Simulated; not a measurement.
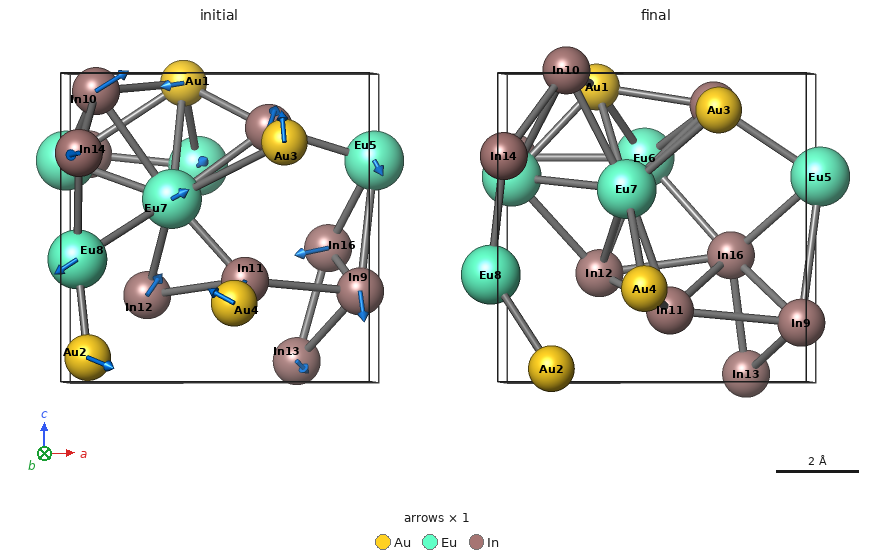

The structure of an amorphous cell of composition EuIn2Au (coarse preliminary run) before (left) and after (right) a relaxation, at one scale. The blue arrows give the displacements, at their true length.

A ball-and-stick model of the cell of the calculation, seen from a free direction.

Method: DFT PBE, scalar-relativistic, plane waves, PAW. Set-up: plane-wave cutoff 420 eV; k-point mesh 1 × 1 × 1; occupations gaussian; smearing width 0.1 eV; collinear spin; atoms relaxed in a fixed cell; force threshold 0.3 eV/Å; at most 10 steps.

> Summarise the run.

An In atom moves most: 1.04 Å roughly along [2 −1 1]. By element the largest moves are In 1.04 Å, Au 1.02 Å, Eu 0.69 Å. The cell doesn't change. Near-neighbour distances that change, for instance: In–In 4.751 → 3.266 Å, In–In 4.695 → 3.256 Å, Au–In 4.702 → 3.296 Å, Au–In 4.564 → 3.337 Å. New bonds form, among them: Au–Au (3.69 → 2.67 Å), Au–Eu (3.79 → 3.14 Å), Au–Eu (4.11 → 3.33 Å), Au–In (4.70 → 3.30 Å). Among the angles between lasting bonds that change: Eu–Au–In 162.1° → 102.6°, Au–In–In 109.2° → 58.3°, Eu–In–In 110.3° → 72.2°. Over 9 geometry steps the energy falls by 697 meV per atom. Largest force component: 4.2 eV/Å at the start, 0.28 eV/Å at the end.

Limits of the set-up: the k-point mesh is coarse for a cell with partly filled bands; the periodic images lie only 7.6 Å apart, so the values are limited by the cell's size; 4f states are treated without a Hubbard U.

Cost: the PBE relaxation behind this (16 atoms in its input) needed 46 s (wall time) on 8 threads of Arm Neoverse V2, with a peak memory of 0.83 GiB. Command: `dft run input.yaml --threads 8 --pin off --max-ram 14336MiB --backend cpu --events-out ev --progress --plain --runs-dir out`. The host was shared, so the time is rough. The program was a development build.
